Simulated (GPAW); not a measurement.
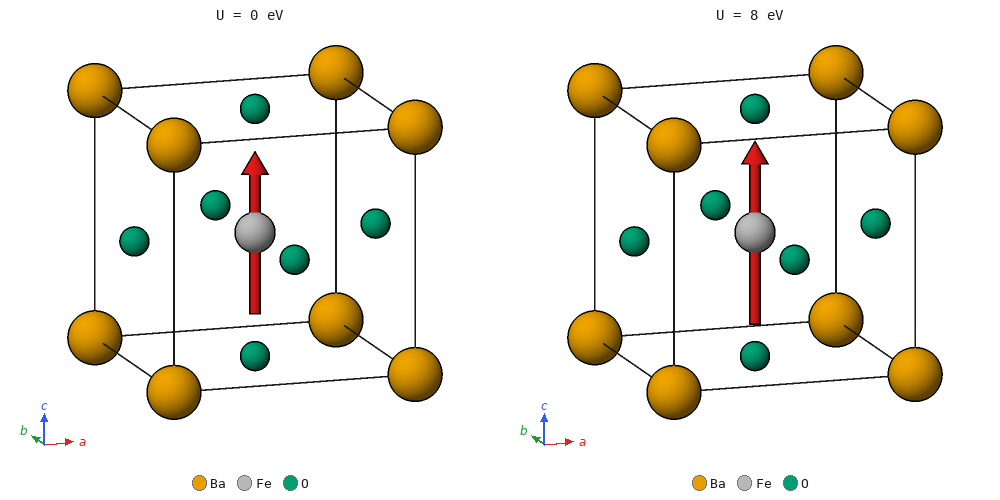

BaFeO₃, cubic perovskite, space group Pm-3m (No. 221), a = 4.020 Å, b = 4.020 Å, c = 4.020 Å, α = 90.00°, β = 90.00°, γ = 90.00°. The run's cell of 5 atoms at the smallest and the largest U, with site moments above 0.25 μB as arrows (red up, blue down). The cell is a structure as deposited in the Crystallography Open Database.

One fixed geometry was run with a growing Hubbard U on Fe d. Alike in all runs: GPAW 26.7.0; functional PBEsol; potentials PAW data sets generated in the run's folder for this functional; cutoff 800 eV; k mesh 6 × 6 × 6 on the run's cell of 5 atoms; occupations fermi-dirac, width 0.05 eV; collinear spin, ferromagnetic start; no spin-orbit coupling.

| U (eV) | gap (eV) | mean size of the moment on Fe (μB) | pressure (GPa) |
| --- | --- | --- | --- |
| 0 | metal | 3.11 | -10.5 |
| 1 | ? | ? | ? |
| 2 | metal | 3.57 | -8.1 |
| 3 | metal | 3.74 | -6.8 |
| 4 | metal | 3.90 | -5.4 |
| 6 | metal | 4.14 | -2.9 |
| 8 | metal | 4.31 | -1.2 |

Q: Fill in the row that is left out.

A: At U = 1 eV the run gave no gap, 3.40 μB on Fe and a pressure of -9.0 GPa. A straight line between the neighbouring rows gives 3.34 μB, which is close.

Total energies at different U can't be compared. Each run keeps the state that it reached from its start, which need not be the lowest.

Caveat: a cell with one magnetic atom can't hold antiferromagnetic order, which such compounds often take.

Wall-clock times with 5 atoms in the input: PBEsol+U band structure (6 runs), 3 to 4.1 min each; PBEsol band structure, 3.6 min. They ran on one thread of Intel Xeon 6975P-C (Granite Rapids). The times give a sense of scale, and aren't a controlled comparison. The hosts were shared with other jobs.
